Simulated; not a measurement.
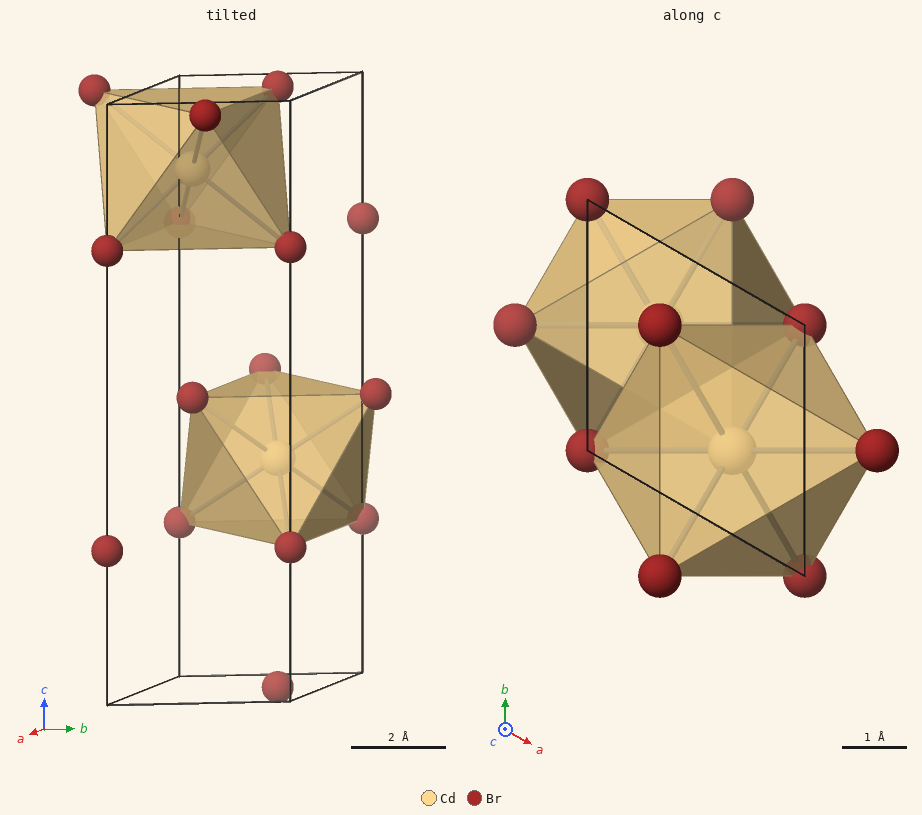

Polyhedral drawing of the structure, looking slightly off an axis and along the c axis. Atoms at the boundary of the conventional unit cell (the box) are drawn once for each face, edge or corner they touch. Some neighbours outside the box are added. Cell: a = 3.97 Å, b = 3.97 Å, c = 13.10 Å, α = 90.00°, β = 90.00°, γ = 120.00°.

Its origin is a structure as deposited in the Crystallography Open Database. Earlier steps of the study, as a rule a relaxation of our own, may have changed the cell and positions, so they can lie some per cent off the listed ones. The program was used for an electronic-structure calculation on it.

**Explain the picture.**

The material is CdBr₂. Space group: P6_3mc (No. 186). Lattice: primitive hexagonal. Atoms per cell: 6 (2 Cd, 4 Br). The polyhedra are CdBr6 octahedra; they share edges. Cd bonds to six Br in an octahedral arrangement at about 2.8 Å. Around each Br lie three Cd in a trigonal pyramidal arrangement at about 2.8 Å. The bonds build CdBr2 layers parallel to (001).

Method used: DFT PBEsol, scalar-relativistic, plane waves, PAW. It ran with a basis cut at 420 eV, k-point mesh 6×6×2, Gaussian smearing of 0.02 eV, no spin polarisation.

**Metal or not?**

A semiconductor at this level, with a gap of 2.85 eV, direct.

**What are the atomic charges by Bader's partition?**

Cd +0.95 e; Br -0.47 e.

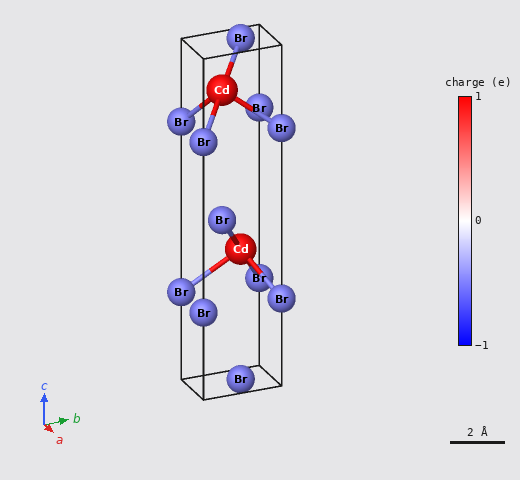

The atoms coloured by those charges. The run's cell of 6 atoms is drawn, so axes and origin can differ from the first picture.

**Has the structure come to rest?**

Yes. All forces vanish to within 0.01 eV/Å. The pressure is 0.0 GPa, close to zero.

Run time: the PBEsol single point behind this (6 atoms in its input) took 2.4 min of wall time on one thread of Arm Neoverse V1, with a peak memory of 0.75 GiB. Command: `dft run input.yaml --threads 1 --pin off --max-ram 2560MiB --backend cpu --events-out ev --progress --plain --runs-dir out`. The host was shared with other jobs. The program was a development build.
